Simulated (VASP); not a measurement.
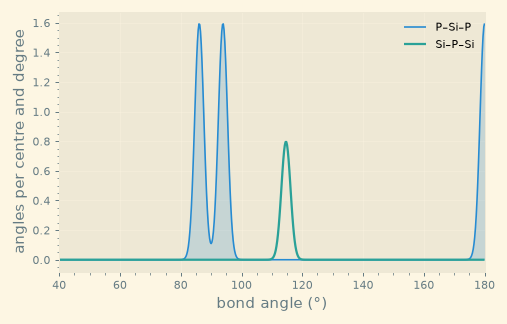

Bond-angle distributions computed from the structure of SiP2; each angle is a Gaussian of σ = 1.5°. Bonds counted: P–Si up to 2.53 Å. Structure used: an entry of the Crystallography Open Database, as set up for an electronic-structure calculation.

Where do the angles cluster?

Answer. P–Si–P: 86° (6 per centre); 94° (6 per centre); 180° (3 per centre)
Si–P–Si: 115° (3 per centre)

What coordination geometry do the angles point to, counting the bonds named above alone?

Answer. Si has 6 P neighbours in an octahedral arrangement (distorted).

The structure has space group Pa-3 (No. 205); other forms of this composition would give other results.

Timing: the PBE single point behind this (12 atoms in its input) took 44 s of wall time on one MPI rank of Intel Xeon 6975P-C (Granite Rapids). The host was shared with other jobs, which can slow a run.
